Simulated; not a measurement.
## Electronic structure of Ta₃N₅ in real space

```
CELL_PARAMETERS angstrom
3.87776 0.00000 0.00000
0.00000 10.21605 0.00000
0.00000 0.00000 10.23780
ATOMIC_POSITIONS crystal
Ta 0.00000 0.19878 0.75000
Ta 0.50000 0.69878 0.75000
Ta 0.00000 0.80122 0.25000
Ta 0.50000 0.30122 0.25000
Ta 0.00000 0.13371 0.05930
Ta 0.50000 0.63371 0.05930
Ta 0.00000 0.86629 0.55930
Ta 0.50000 0.36629 0.55930
Ta 0.00000 0.86629 0.94070
Ta 0.50000 0.36629 0.94070
Ta 0.00000 0.13371 0.44070
Ta 0.50000 0.63371 0.44070
N 0.00000 0.76415 0.75000
N 0.50000 0.26415 0.75000
N 0.00000 0.23585 0.25000
N 0.50000 0.73585 0.25000
N 0.00000 0.04700 0.61992
N 0.50000 0.54700 0.61992
N 0.00000 0.95300 0.11992
N 0.50000 0.45300 0.11992
N 0.00000 0.95300 0.38008
N 0.50000 0.45300 0.38008
N 0.00000 0.04700 0.88008
N 0.50000 0.54700 0.88008
N 0.00000 0.30870 0.57330
N 0.50000 0.80870 0.57330
N 0.00000 0.69130 0.07330
N 0.50000 0.19130 0.07330
N 0.00000 0.69130 0.42670
N 0.50000 0.19130 0.42670
N 0.00000 0.30870 0.92670
N 0.50000 0.80870 0.92670
```

Space group Cmcm.

Method: DFT PBEsol, scalar-relativistic, plane waves, PAW.

In a PAW calculation such maps are meaningful between the atoms, not at the nuclei.

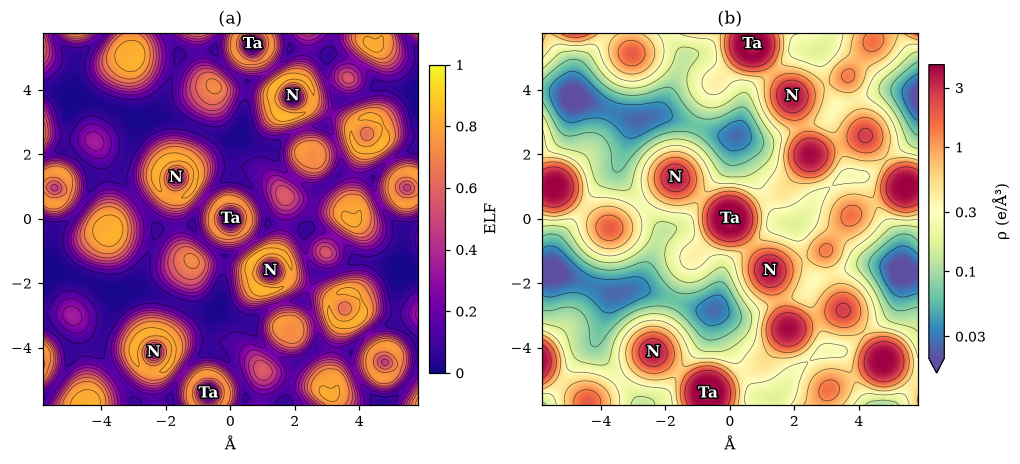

Figure 1. (a) ELF; (b) valence charge density (pseudo) on the (111) plane of the conventional cell.

> What do the fields say about this system?

The plane passes through Ta and N nuclei.
Atoms just off the plane (Ta, 0.4 Å away and N, 0.4 Å away) can leave unmarked features too.
Ta–N (2.04 Å): ρ at the midpoint is about 0.86 e/Å³; the ELF peaks at about 0.85 in the valence shell of N, 0.6 Å from its nucleus, and drops to about 0.25 between the two atoms; no localised pair shows between them.
Ta–N (2.13 Å): the density is about 0.7 e/Å³ at the midpoint; the ELF peaks at about 0.80 in the valence shell of N, 0.7 Å from its nucleus, and is about 0.25 at the midpoint: no shared electron pair shows on this line.
Between the atoms the lowest density in this plane is 0.02 e/Å³.
The features right at Ta lie inside the PAW spheres, where the map follows smoothed inner orbitals and isn't to be read closely.

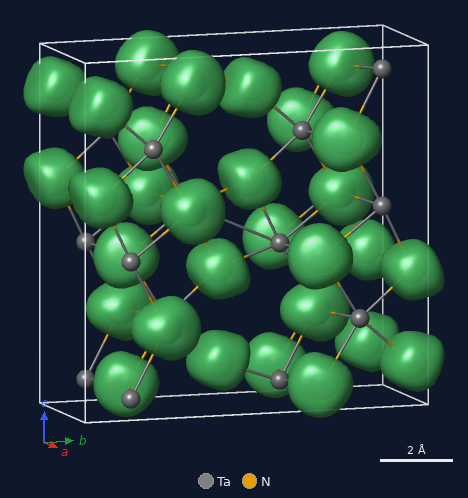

Figure 2. Isosurface of the electron localisation function at 0.7 (green), seen slightly off an axis. Core shells and regions of very low density are left out. Sticks mark near contacts.

> Where are the electrons localised?

The ELF exceeds this value in 20 regions wrapped around N (the valence shell of each), counted in one cell of 32 atoms. Regions shared between cells count once. Profiles from the grid: Ta–N (1.95 Å): the ELF peaks at about 0.85 in the valence shell of N, 0.6 Å from its nucleus, and drops to about 0.30 between the two atoms. Ta–Ta (2.99 Å): the ELF is about 0.20 at the midpoint: no localised pair shows between them.

> Does the calculation give a band gap?

It is gapped, with a Kohn–Sham gap of 1.2 eV on the k-point mesh (the band edges may lie off the mesh, which would make the gap smaller).

Timing: a run of the PBEsol cell relaxation behind this (16 atoms in its input) needed 72 s (wall time) on 8 threads of Intel Xeon Platinum 8488C (Sapphire Rapids), with a peak memory of 1.5 GiB. The command was `dft run input.yaml --threads 8 --pin off --max-ram 22528MiB --backend cpu --events-out ev --progress --plain --runs-dir out`. The host was shared, so the time is rough. The program was a development build.
